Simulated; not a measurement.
The structure in question:

```
Mo
1.0
     4.03000    0.00000    0.00000
     0.00000    4.03000    0.00000
     0.00000    0.00000    4.03000
Mo
4
Direct
  0.00000 0.00000 0.00000
  0.00000 0.50000 0.50000
  0.50000 0.00000 0.50000
  0.50000 0.50000 0.00000
```

**Interpret the file: composition, symmetry and coordination.**

The element is molybdenum. The atoms follow space group Fm-3m (No. 225); the Bravais lattice is face-centred cubic. The arrangement is known as face-centred cubic (Cu type). The cell holds four atoms. The coordination shell of Mo holds twelve Mo in a cuboctahedral arrangement at 2.85 Å. The bonds build a three-dimensional framework.

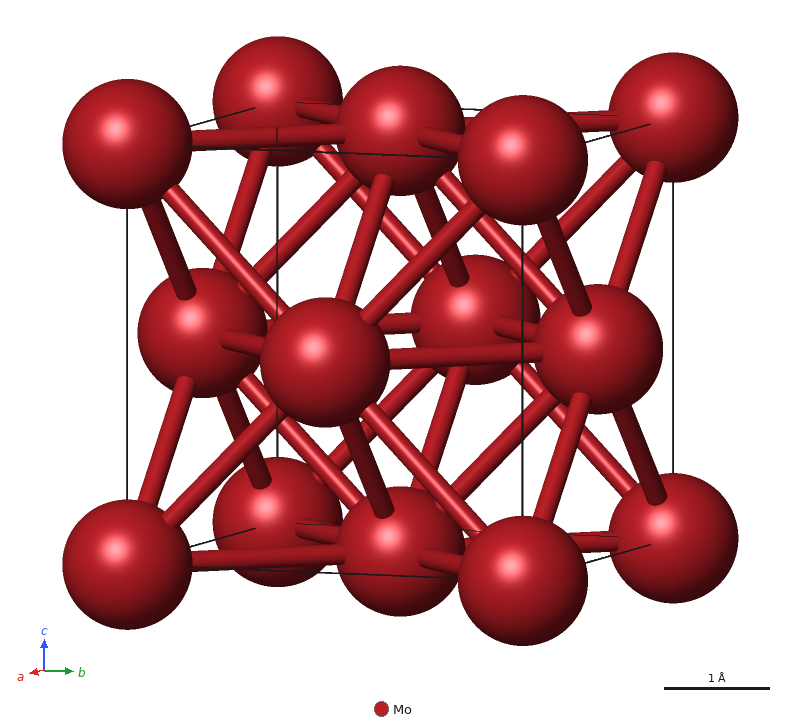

View slightly off an axis, drawn as a ball-and-stick model. Atoms at the boundary of the conventional unit cell (the box) are drawn once for each face, edge or corner they touch.

It goes back to a structure as deposited in the Crystallography Open Database. Earlier steps of the study may have refined or changed the cell and positions. An electronic-structure calculation with the program was run on it.

At this level of theory the cell isn't at rest (stretched, at -7 GPa), so its distances can differ from those at equilibrium, the more so the softer the solid.

Cost: the r2SCAN single point behind this took 2.7 s of wall time on one thread (processor not recorded). Command: `dft run input.yaml --threads 1 --pin off --max-ram 1228MiB --backend cpu --events-out ev --progress --plain --runs-dir out`. The program was a development build.
